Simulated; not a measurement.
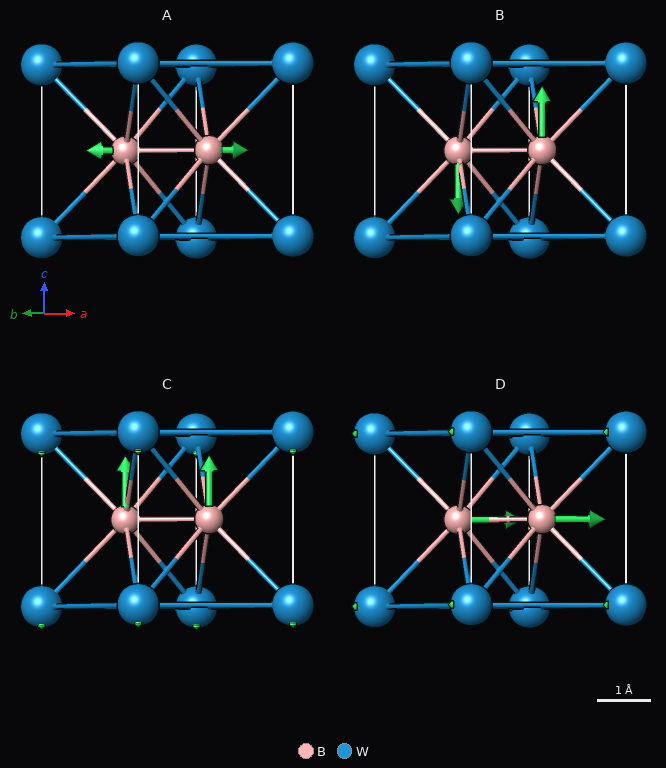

Four optical modes of crystalline B₂W relaxed at 3 GPa at the zone centre, in no order (one member of each degenerate set). The green arrows give the relative displacements of the atoms. Style: ball-and-stick. Shown: the cell of the calculation, from a free direction.

These are results of an electronic-structure code, DFT LDA, scalar-relativistic, plane waves, PAW, not measurements. Set-up: plane-wave cutoff 420 eV; k-point mesh 18 × 18 × 12; occupations fermi dirac; smearing width 0.15 eV; target pressure 3 GPa; no spin polarisation.

The frequencies depend somewhat on the k-mesh and the smearing.

**Order them from the lowest to the highest frequency (imaginary ones first).**

D (242 cm⁻¹), C (451 cm⁻¹), B (529 cm⁻¹), A (884 cm⁻¹). D, E₁u: The B sublattice moves against the W sublattice, along a; the kinetic energy is shared as B 89 %, W 11 %. C, A₂u: The B sublattice moves against the W sublattice, along c; the kinetic energy is shared as B 89 %, W 11 %. B, B₁g: The W atoms stay at rest; all motion is along c; atoms of one kind move against one another, with no net shift of their sublattice. A, E₂g: The W atoms stay at rest; all motion is along a; atoms of one kind move against one another, with no net shift of their sublattice; it stretches short B–B bonds (1.72 Å). The crystal is metallic in this run.

Time and hardware: the LDA phonon run behind this took 42 s (wall time) on one thread of Intel Xeon 6975P-C (Granite Rapids), with a peak memory of 1 GiB. Command: `dft run input.yaml --threads 1 --pin off --max-ram 3072MiB --backend cpu --events-out ev --progress --plain --runs-dir out`. The host was shared, so the time is rough. The program was a development build.
